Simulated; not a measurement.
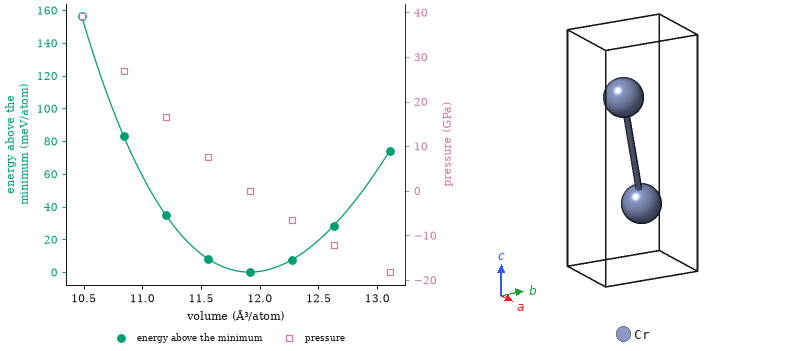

How it was computed, with an electronic-structure code: third-order Birch-Murnaghan fit to density functional energies at scaled volumes of the given relaxed cell, shape and atoms relaxed at each volume (as far as symmetry leaves them free); energies count from the fitted minimum; plane waves with PAW datasets, Γ-centred k mesh. Level: PBE, no spin polarisation.

```json
{"setting": "wave cutoff", "value": "420 eV"}
{"setting": "k mesh", "value": "21×21×10"}
{"setting": "occupations", "value": "Gaussian"}
{"setting": "smearing width", "value": "0.1 eV"}
```

Cell as given: a = 2.485 Å, b = 2.485 Å, c = 4.456 Å, α = 90.00°, β = 90.00°, γ = 120.00°; 2 atoms.

Figure. Energy above the minimum and pressure against volume for Cr, space group P6_3/mmc (No. 194). The conventional cell is drawn beside the plot.

A third-order Birch–Murnaghan fit gives V0 = 11.91 Å³/atom, B0 = 235 GPa and B′ = 4.1. The energy above the minimum is 156.2 meV/atom at volume 10.485 Å³/atom and 74.1 meV/atom at 13.106 Å³/atom; the lowest computed point is at volume 11.914 Å³/atom (0.0 meV/atom), in a single well. The pressure falls from 39.08 GPa at volume 10.485 Å³/atom to −18.26 GPa at 13.106 Å³/atom, and changes sign near 11.92 Å³/atom. The solid is metallic at every point.

Caveats: no spin polarisation, a magnetic state may lie lower.

Wall-clock times with 2 atoms in the input, where recorded: PBE fixed-volume relaxation (7 runs), 25 to 28 s each; PBE cell relaxation, 28 s. They ran on one thread of Arm Neoverse V1. Launch command: `dft run input.yaml --threads 1 --pin off --max-ram 2560MiB --backend cpu --events-out ev --progress --plain --runs-dir out`. This isn't a like-for-like benchmark. The hosts were shared with other jobs. The program was a development build.
